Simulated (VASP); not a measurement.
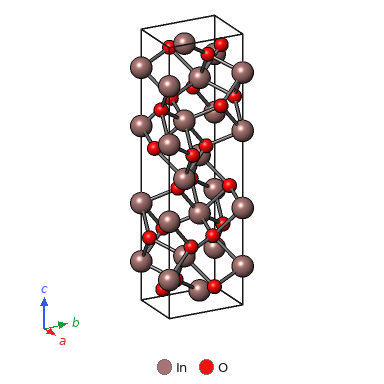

System: In₂O₃, space group R-3c (No. 167). The picture shows the conventional cell.

Structure:
```
CELL_PARAMETERS angstrom
2.73357 1.57823 4.79425
-2.73357 1.57823 4.79425
0.00000 -3.15645 4.79425
ATOMIC_POSITIONS crystal
In 0.85766 0.85766 0.85766
In 0.64234 0.64234 0.64234
In 0.14234 0.14234 0.14234
In 0.35766 0.35766 0.35766
O 0.04555 0.75000 0.45445
O 0.75000 0.45445 0.04555
O 0.45445 0.04555 0.75000
O 0.95445 0.25000 0.54555
O 0.25000 0.54555 0.95445
O 0.54555 0.95445 0.25000
```

How it was computed, with VASP 6.6.1: plane-wave DFT, no spin polarisation; energies at scaled volumes of the given cell, shape and fractions fixed, counted from the fit's minimum, third-order Birch-Murnaghan fit. Level: LDA.

- k mesh: 6×6×6
- occupations: Gaussian
- smearing width: 0.02 eV
- potentials: VASP PAW LDA potentials, recommended
- wave cutoff: 520 eV

Describe the result: the energy and pressure against volume. The volume takes the values 11.91, 12.16, 12.41, 12.66, 12.91 Å³/atom.

A third-order Birch–Murnaghan fit gives V0 = 12.44 Å³/atom, B0 = 186 GPa and B′ = 4.7. The energy is 14.02 meV/atom at volume 11.91 Å³/atom and 9.50 meV/atom at 12.91 Å³/atom; the lowest computed point is at volume 12.41 Å³/atom (0.04 meV/atom), and no other minimum shows. The pressure falls from 8.70 GPa at volume 11.91 Å³/atom to −6.62 GPa at 12.91 Å³/atom, and changes sign near 12.42 Å³/atom.

```tsv
volume (Å³/atom)	energy (meV/atom)	pressure (GPa)
11.91	14.02	8.70
12.16	3.75	4.25
12.41	0.04	0.18
12.66	2.16	-3.28
12.91	9.50	-6.62
```

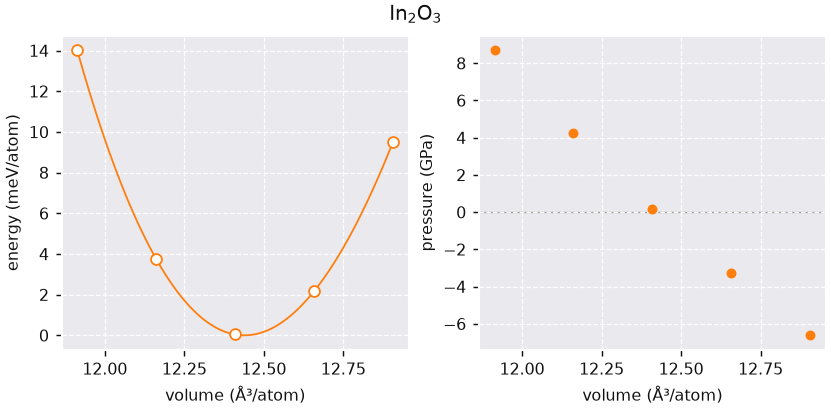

Limits of the calculation: the atomic fractions, and in a volume scan the shape, are frozen while scaling, which makes layered, chain and framework solids too stiff.

Run times: 6 timed runs behind this (LDA equation of state; inputs of 10 atoms) needed 62 s to 6.7 min of wall time each (median 83 s), on 4 MPI ranks of Intel Xeon Platinum 8488C (Sapphire Rapids). Launch command: `mpirun -np 4 vasp_std > vasp.out`. The hosts were shared, so the times are rough.
